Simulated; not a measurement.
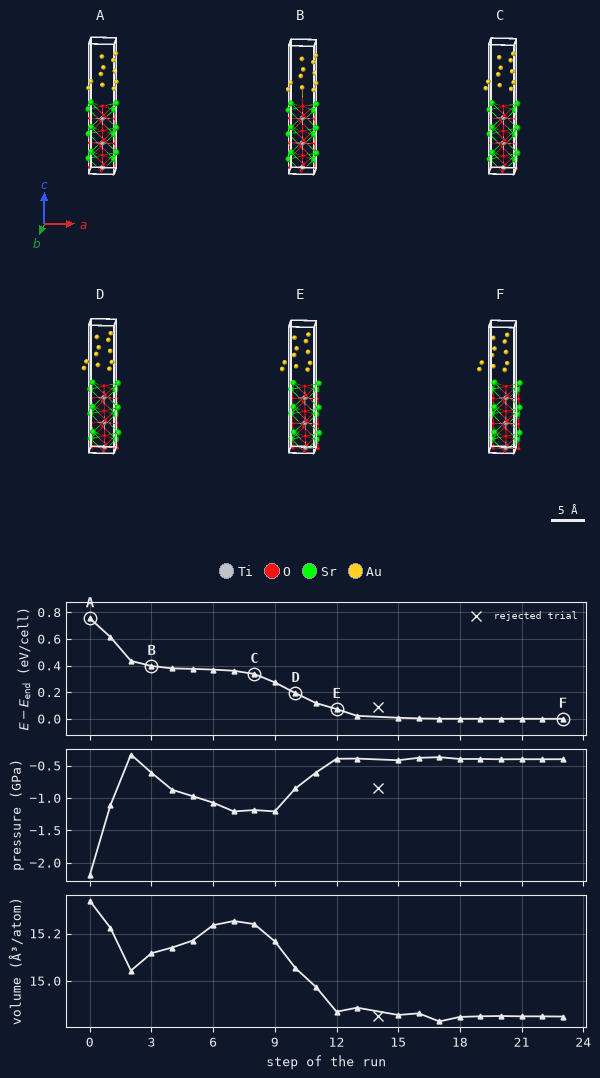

Frames of a relaxation of an interface cell of composition SrTiAu2O3, marked on the history of the run. The picture is a ball-and-stick view of the cell of the calculation, seen from a free direction.

Case: film shifted by (0.5, 0.5) in the plane.

These are results of an electronic-structure code, DFT PBE, scalar-relativistic, plane waves, PAW, not measurements.

The input:
```yaml
crystal:
  lattice:
    - [3.9364226085, 0.0, 0.0]
    - [0.0, 3.9364226085, 0.0]
    - [0.0, 0.0, 20.7867875913]
  atoms:
    - { symbol: Ti, position: [0.5, 0.5, 0.0240537408] }
    - { symbol: O, position: [0.0, 0.5, 0.0240537408] }
    - { symbol: O, position: [0.5, 0.0, 0.0240537408] }
    - { symbol: Sr, position: [0.0, 0.0, 0.1187394297] }
    - { symbol: O, position: [0.5, 0.5, 0.1187394297] }
    - { symbol: Ti, position: [0.5, 0.5, 0.2134251187] }
    - { symbol: O, position: [0.0, 0.5, 0.2134251187] }
    - { symbol: O, position: [0.5, 0.0, 0.2134251187] }
    - { symbol: Sr, position: [0.0, 0.0, 0.3081108076] }
    - { symbol: O, position: [0.5, 0.5, 0.3081108076] }
    - { symbol: Ti, position: [0.5, 0.5, 0.4027964966] }
    - { symbol: O, position: [0.0, 0.5, 0.4027964966] }
    - { symbol: O, position: [0.5, 0.0, 0.4027964966] }
    - { symbol: Sr, position: [0.0, 0.0, 0.4974821855] }
    - { symbol: O, position: [0.5, 0.5, 0.4974821855] }
    - { symbol: Au, position: [1.0, 1.0, 0.6605665479] }
    - { symbol: Au, position: [1.5, 1.5, 0.6605665479] }
    - { symbol: Au, position: [0.4894645678, 1.0, 0.7694273098] }
    - { symbol: Au, position: [0.9894645678, 1.5, 0.7694273098] }
    - { symbol: Au, position: [-0.0210708644, 1.0, 0.8782880717] }
    - { symbol: Au, position: [0.4789291356, 1.5, 0.8782880717] }
basis:
  ecutwfc: 420
kpoints:
  mp_grid: { grid: [9, 9, 2] }
hamiltonian:
  xc: pbe
scf:
  occupations: { method: gaussian, width: 0.1 }
output:
  forces: true
  stress: true
  eigenvalues: true
  populations: true
  write_density: true
  write_potential: true
  elf: true
  volumetric_format: npy
relax:
  adjacent_minimum: "off"
  f_tol: 0.02
  max_steps: 70
  cell: { fix: [a, b, gamma, alpha, beta], stress_tol: 0.15 }
```

Launched with:
```bash
dft run input.yaml --threads 4 --pin off --max-ram 8192MiB --backend cpu --events-out ev --progress --plain --runs-dir out
```

Question: Describe the path.

Answer: The run was cut off at its time limit before it had confirmed the relaxation, so the last structure need not be the relaxed one. The energy falls by 0.755 eV per cell of the calculation in 22 accepted moves (23 points after the start). The largest force component goes from 1.7 to 0.013 eV/Å. Pressure: −2.19 GPa at the start and −0.40 GPa at the end. The line search rejected the trial step at point 14 of the run, counted from 0. The largest moves relative to the cell, 1.41 Å, are those of Au16 and Au17. Au17 goes along −a. By element the largest moves are Au 1.41 Å, O 0.64 Å, Ti 0.59 Å, Sr 0.58 Å. The drawn cell changes as follows: a = b unchanged at 3.936 Å, c 20.787 → 20.125 Å (−3.2 %); the volume changes by −3.2 %. Among the contacts that change: O2–Au21 3.569 → 2.499 Å, O10–Ti11 1.968 → 2.191 Å, O5–Ti6 1.968 → 2.157 Å, Ti1–O5 1.968 → 1.801 Å. Bond angles that change, for instance: O12–Ti11–O12 180.0° → 170.8°, Ti11–O13–Ti11 180.0° → 170.8°, Ti1–O2–Ti1 180.0° → 172.3°. From step 0 to 3: Au17 moves most (0.22 Å), volume −1.4 %, energy −0.358 eV per cell of the calculation. From step 3 to 8: Au17 moves most (0.45 Å), volume +0.8 %, energy −59.8 meV per cell of the calculation. From step 8 to 10: Au atoms move most (0.39 Å), volume −1.2 %, energy −0.144 eV per cell of the calculation. From step 10 to 12: Au21 moves most (0.38 Å), volume −1.2 %, energy −0.120 eV per cell of the calculation. From step 12 to 23: Au atoms move most (0.44 Å), volume −0.1 %, energy −73.3 meV per cell of the calculation.

```
step  E − E(0), meV/atom  largest force component, eV/Å  pressure, GPa  volume, Å³/atom      note
   0                0.00                         1.7291          -2.19           15.338          
   1               -6.67                         1.2785          -1.11           15.224          
   2              -15.22                         0.8149          -0.33           15.043          
   3              -17.06                         0.5302          -0.61           15.117          
   4              -17.91                         0.1592          -0.87           15.141          
   5              -18.08                         0.0751          -0.97           15.170          
   6              -18.35                         0.1069          -1.07           15.235          
   7              -18.75                         0.1586          -1.21           15.253          
   8              -19.90                         0.2377          -1.19           15.240          
   9              -22.92                         0.1290          -1.21           15.167          
  10              -26.75                         0.1322          -0.85           15.054          
  11              -30.31                         0.2596          -0.61           14.975          
  12              -32.46                         0.5511          -0.39           14.870          
  13              -34.88                         0.1985          -0.39           14.887          
  14              -31.60                         0.4689          -0.84           14.854  rejected
  15              -35.56                         0.1524          -0.42           14.856          
  16              -35.80                         0.1128          -0.38           14.863          
  17              -35.92                         0.0370          -0.37           14.829          
  18              -35.94                         0.0346          -0.40           14.848          
  19              -35.94                         0.0179          -0.40           14.851          
  20              -35.94                         0.0127          -0.40           14.852          
  21              -35.95                         0.0126          -0.40           14.850          
  22              -35.95                         0.0124          -0.40           14.850          
  23              -35.95                         0.0130          -0.40           14.850
```

Timing: the PBE cell relaxation behind this (21 atoms in its input) was stopped at its time limit after 20 min of wall time on 4 threads of Intel Xeon 6975P-C (Granite Rapids), with a peak memory of 2.3 GiB. The host was shared, and the program was a development build.
